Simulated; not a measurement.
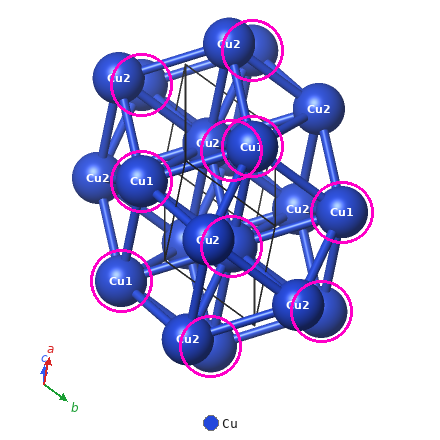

The system is Cu (P6_3/mmc, No. 194; 2 atoms in the cell); the picture shows the reference structure. Atom Cu1 is moved over a plane while all other atoms and the cell stay fixed (its periodic images move with it) (x along [1 0 0], y along [1 2 0], z along [0 0 1] of the conventional cell). First axis: shift of Cu1 along y. Second axis: shift of Cu1 along z. The scan uses a 5 × 5 grid; 15 points were computed and 10 follow by symmetry. Points are written as (first, second). Energies are in eV per cell, from the lowest grid point. The reference cell is the one listed in the database, not relaxed at this level. The cutoff is low, so the map carries basis-set noise. The calculation used an electronic-structure code, DFT PBEsol, scalar-relativistic, plane waves, PAW. Settings: cutoff 350 eV, k-mesh 24×24×12 in the order of the run's cell vectors, gaussian smearing 0.15 eV, no spin polarisation.

Its coordinates:

```yaml
crystal:
  lattice:
    - [2.53410, 0.00000, 0.00000]
    - [-1.26705, 2.19459, 0.00000]
    - [0.00000, 0.00000, 4.11257]
  atoms:
    - { symbol: Cu, position: [0.33333, 0.66667, 0.25000] }
    - { symbol: Cu, position: [0.66667, 0.33333, 0.75000] }
```

Range: shift of Cu1 along y from −0.30 to 0.30 Å; shift of Cu1 along z from −0.30 to 0.30 Å.

**What will the energy surface look like?**

The lowest grid point is at (0.00 Å, 0.00 Å). The highest grid point, (0.30 Å, −0.30 Å), lies 0.544 eV above the lowest.

```
shift of Cu1 along z ↓, shift of Cu1 along y →  −0.30  −0.15   0.00   0.15   0.30
                                          0.30  0.474  0.413  0.386  0.422  0.544
                                          0.15  0.149  0.109  0.092  0.114  0.193
                                          0.00  0.048  0.015  0.000  0.019  0.085
                                         −0.15  0.149  0.109  0.092  0.114  0.193
                                         −0.30  0.474  0.413  0.386  0.422  0.544
```

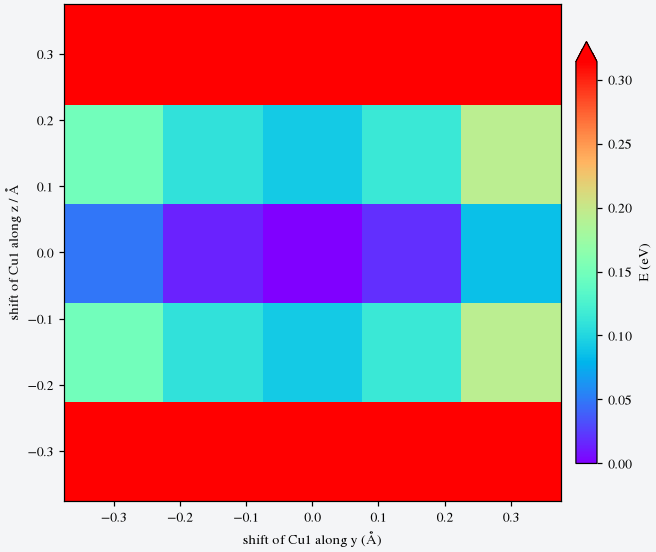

Drawn: one coloured cell a grid point, one colour for all values above the top of the scale.
